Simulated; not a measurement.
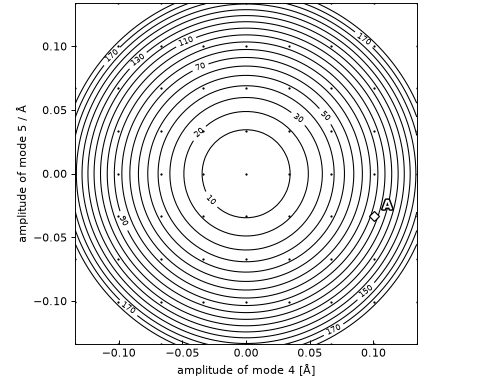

TiZn (Pm-3m, No. 221; 2 atoms in the cell). The energy is mapped over two normal modes frozen in (zone-centre modes of the 2-atom cell of this scan). The first coordinate is: amplitude of mode 4 (234 cm⁻¹), largest displacement; the second: amplitude of mode 5 (234 cm⁻¹), largest displacement. Nothing is relaxed (the cell and all other modes fixed). Grid: 9 × 9 points; 15 points were computed and 66 follow by symmetry. Points are written as (first, second). All energies are given in meV per cell relative to the lowest grid point. These are results of DFT r2SCAN, scalar-relativistic, plane waves, PAW, not measurements. Settings: cutoff 520 eV, k-mesh 14×14×14, gaussian smearing 0.15 eV, no spin polarisation.

Drawn: contour lines labelled in meV (none above 180), dots at the grid points, the point A. Between grid points the surface is interpolated.

Q: Which way does the force act at A, and how strong is it?

A: A, at (0.101 Å, −0.034 Å), is not a stationary point. The computed force is 1700 meV for each Å towards smaller values of the first coordinate and 590 meV for each Å towards larger values of the second coordinate.

The run behind this (2 atoms in its input) needed 15 min on one thread of AMD EPYC 7R43 (Zen 3). The command was `dft run input.yaml --threads 1 --pin off --max-ram 2048MiB --backend cpu --events-out ev --progress --plain --runs-dir out`. The host was shared, so the time is rough. The program was a development build.
